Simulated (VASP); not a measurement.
**Cu: one change and its effect**

System: Cu (1 atom in the cell).
Method of run 1: Kohn-Sham DFT of a periodic cell, PBE, VASP PAW PBE potentials, recommended, no spin polarisation (VASP 6.6.1).

The structure derives from an entry of the Crystallography Open Database. 

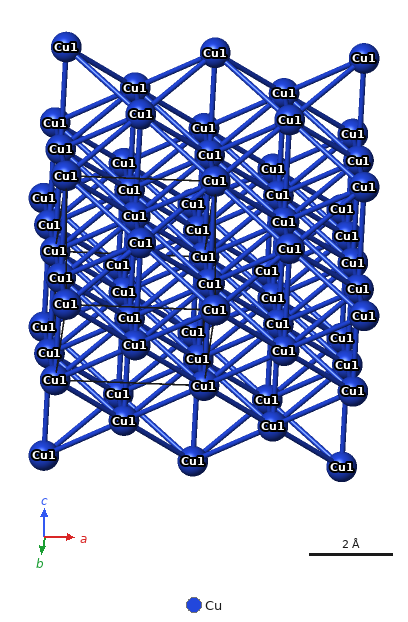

Fig. 1: The structure as given in the input (ball-and-stick view of the cell 4 times as large as that of the calculation, set on its symmetry axes, repeated 2 × 2 × 2, seen at an oblique angle; atoms are numbered from 1 in the order of the input). Near neighbours in the crystal (not all of them lie inside the picture): Cu has 12 Cu at 2.56 Å.

### INCAR, run 1
```
SYSTEM = Cu
PREC = Accurate
ENCUT = 650
EDIFF = 1E-7
ISMEAR = 0
SIGMA = 0.05
LREAL = .FALSE.
LASPH = .TRUE.
NELM = 120
ALGO = Normal
ISIF = 2
LWAVE = .FALSE.
LCHARG = .FALSE.
GGA = PE
NBANDS = 70
```

### KPOINTS, run 1
```
Automatic mesh
0
G
  19 19 19
  0 0 0
```

### POSCAR, run 1
```
Cu
1.0
    0.0000000000      1.8075000000      1.8075000000
    1.8075000000      0.0000000000      1.8075000000
    1.8075000000      1.8075000000      0.0000000000
Cu
1
Direct
    0.0000000000      0.0000000000      0.0000000000
```

Launched with:
```bash
cat potpaw_PBE.64/Cu/POTCAR > POTCAR
mpirun -np 1 vasp_std > vasp.out
```

Hardware: 1 thread of Intel Xeon (Sapphire Rapids), 360 GiB of memory available, shared host.

### OSZICAR and lines of OUTCAR (run 1)
```
N       E                     dE             d eps       ncg     rms          rms(c)
DAV:   1     0.854214997742E+02    0.85421E+02   -0.29342E+03 42386   0.312E+02
DAV:   2     0.166580964111E+01   -0.83756E+02   -0.70458E+02 33446   0.884E+01
DAV:   3    -0.459068679589E+01   -0.62565E+01   -0.61722E+01 35814   0.204E+01
DAV:   4    -0.463062502630E+01   -0.39938E-01   -0.39931E-01 34940   0.158E+00
DAV:   5    -0.463063136643E+01   -0.63401E-05   -0.63392E-05 34626   0.188E-02    0.768E+00
DAV:   6    -0.410516866165E+01    0.52546E+00   -0.11170E+01 33978   0.126E+01    0.392E+00
DAV:   7    -0.373734358170E+01    0.36783E+00   -0.16892E+00 34184   0.491E+00    0.607E-01
DAV:   8    -0.372550826388E+01    0.11835E-01   -0.15658E-03 34486   0.123E-01    0.264E-01
DAV:   9    -0.372428061029E+01    0.12277E-02   -0.64953E-03 35336   0.270E-01    0.315E-02
DAV:  10    -0.372427960585E+01    0.10044E-05   -0.20195E-05 36082   0.159E-02    0.103E-02
DAV:  11    -0.372427777482E+01    0.18310E-05   -0.15727E-06 38680   0.474E-03    0.205E-04
DAV:  12    -0.372427783803E+01   -0.63218E-07   -0.17662E-08 33210   0.325E-04
   1 F= -.37242778E+01 E0= -.37239064E+01  d E =-.742937E-03
[... from OUTCAR:]
  free energy    TOTEN  =        -3.72427784 eV
  energy without entropy =       -3.72353490  energy(sigma->0) =       -3.72390637
 E-fermi :   7.6526     XC(G=0): -12.7267     alpha+bet :-13.4240
  free  energy   TOTEN  =        -3.7242778380 eV
  energy  without entropy=       -3.7235349006  energy(sigma->0) =       -3.72390637
```

The input of run 2 differs as follows (lines with − go, lines with + come):
```diff
-ENCUT = 650
+ENCUT = 400
```

What does this change do to the results?

The free energy of run 2 is 1.4 meV per atom lower, which measures how much it depends on this numerical setting. The pressure goes from 2.18 to 1.44 GPa. The number of SCF iterations is the same. The plane waves at Γ go from 459.0 to 222.0. On the same kind of shared host run 2 took about 0.53 times as long.

### OSZICAR and lines of OUTCAR (run 2)
```
N       E                     dE             d eps       ncg     rms          rms(c)
DAV:   1     0.529493809422E+02    0.52949E+02   -0.18923E+03 43316   0.219E+02
DAV:   2    -0.195131710821E+01   -0.54901E+02   -0.48065E+02 32800   0.607E+01
DAV:   3    -0.462394546887E+01   -0.26726E+01   -0.26565E+01 35128   0.119E+01
DAV:   4    -0.463087733671E+01   -0.69319E-02   -0.69315E-02 34476   0.602E-01
DAV:   5    -0.463087756111E+01   -0.22440E-06   -0.22401E-06 34640   0.321E-03    0.767E+00
DAV:   6    -0.410650289136E+01    0.52437E+00   -0.11167E+01 33652   0.122E+01    0.393E+00
DAV:   7    -0.373863663660E+01    0.36787E+00   -0.16881E+00 33344   0.475E+00    0.606E-01
DAV:   8    -0.372690733277E+01    0.11729E-01   -0.11998E-03 34024   0.103E-01    0.266E-01
DAV:   9    -0.372566501036E+01    0.12423E-02   -0.64723E-03 34770   0.262E-01    0.294E-02
DAV:  10    -0.372566612680E+01   -0.11164E-05   -0.17026E-05 34812   0.145E-02    0.961E-03
DAV:  11    -0.372566482079E+01    0.13060E-05   -0.13244E-06 37346   0.427E-03    0.206E-04
DAV:  12    -0.372566488377E+01   -0.62986E-07   -0.23525E-08 32862   0.347E-04
   1 F= -.37256649E+01 E0= -.37252936E+01  d E =-.742640E-03
[... from OUTCAR:]
  free energy    TOTEN  =        -3.72566488 eV
  energy without entropy =       -3.72492224  energy(sigma->0) =       -3.72529356
 E-fermi :   7.6525     XC(G=0): -12.7272     alpha+bet :-13.4240
  free  energy   TOTEN  =        -3.7256648838 eV
  energy  without entropy=       -3.7249222440  energy(sigma->0) =       -3.72529356
```

### The two runs side by side

| quantity | run 1 | run 2 |
| --- | --- | --- |
| outcome | converged | converged |
| free energy per atom (eV) | −3.7243 | −3.7257 |
| energy per atom, smearing taken to zero (eV) | −3.7239 | −3.7253 |
| gap on the mesh (eV) | 0.00 | 0.00 |
| pressure (GPa) | 2.18 | 1.44 |
| largest force (eV/Å) | 0.000 | 0.000 |
| SCF iterations | 12 | 12 |
| irreducible k-points | 220 | 220 |
| plane waves at Γ | 459 | 222 |

For run 2: The settings depart from the standard set-up of this series, which can bear on the numbers.

Cost: of two timed runs behind this (PBE single point), the shorter needed 91 s of wall time and the longer 2.9 min, on one MPI rank of Intel Xeon Platinum 8488C (Sapphire Rapids). The machines were shared with other jobs.
